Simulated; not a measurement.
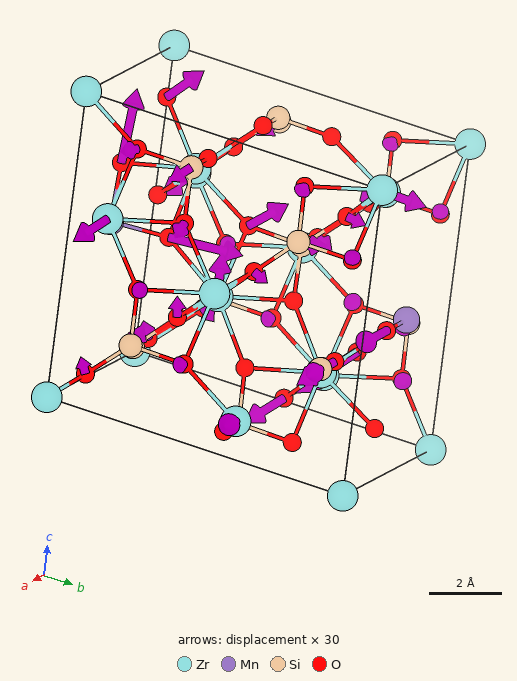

This is a relaxation of a defect cell of composition Zr8MnSi7O32 (cell charge −1). The starting structure is drawn; purple arrows show the displacements, 30 times their true length.

The picture is a ball-and-stick view of the cell of the calculation, seen slightly off an axis.

Case: Mn on a Si site (b), charge -1, atoms relaxed at the host's cell.

Computed with an electronic-structure code, DFT PBE, scalar-relativistic, plane waves, PAW. Settings: plane-wave cutoff 420 eV; k-point mesh 2 × 2 × 2; occupations gaussian; smearing width 0.01 eV; mesh shifted by (0.5, 0.5, 0.5); collinear spin; atoms relaxed in a fixed cell; force threshold 0.025 eV/Å; at most 45 steps.

Q: Describe the change and its energy.

A: The largest moves, 0.075 Å, are those of O atoms. By element the largest moves are O 0.075 Å, Zr 0.043 Å, Si 0.026 Å. Mn stays in place. The cell stays as it was. Among the contacts that change: O–Zr 2.136 → 2.049 Å, Mn–O 1.751 → 1.826 Å, O–Zr 2.147 → 2.181 Å, O–Zr 2.199 → 2.178 Å. Among the angles between lasting bonds that change: Zr–O–Zr 116.1° → 118.6°, Zr–O–Zr 110.9° → 108.5°, Zr–O–Si 150.9° → 153.3°. Over 5 geometry steps the energy falls by 0.537 eV per cell of the calculation. The largest force component goes from 2.2 to 0.0067 eV/Å. Cost: 3.6 min on 4 threads of Intel(R) Xeon(R) Platinum 8488C (Sapphire Rapids), on a shared host, peak memory 2.7 GiB.

Limits of the set-up: the cell is charged, on a uniform background, and energies carry no finite-size correction.
